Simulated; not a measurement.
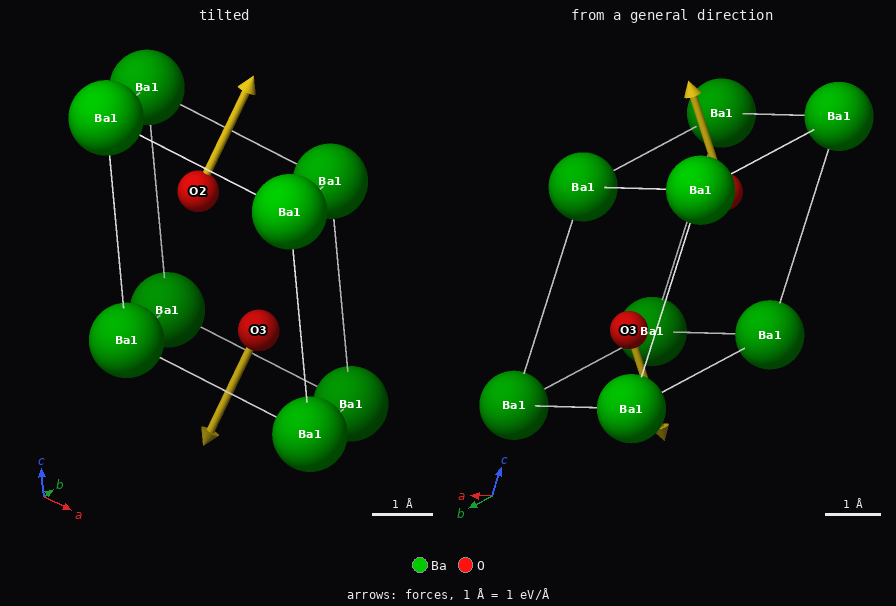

This spheres-only model is shown slightly off an axis and from a general direction. The edges of the cell (the run's own, in a reduced setting) are marked. The arrows are the computed forces on the atoms.

System: BaO$_{2}$. Run with DFT PBEsol, scalar-relativistic, plane waves, PAW and these settings: wavefunction cutoff 420 eV, k-points about 0.25 Å⁻¹ apart, Gaussian smearing of 0.05 eV, no spin polarisation.

**Is this geometry relaxed?**

No. The atoms still feel forces of up to about 1.9 eV/Å, far above a usual threshold of 0.01 to 0.03 eV/Å.

**Identify the atom with the maximum force.**

O2 and O3, about 1.9 eV/Å.

Its origin is a structure as deposited in the Crystallography Open Database. The cell was then strained or its atoms displaced on purpose. The program was used for an electronic-structure calculation on it.

Cost: the PBEsol single point behind this (3 atoms in its input) took 3.7 s (wall time) on one thread (processor not recorded). The program was a development build.
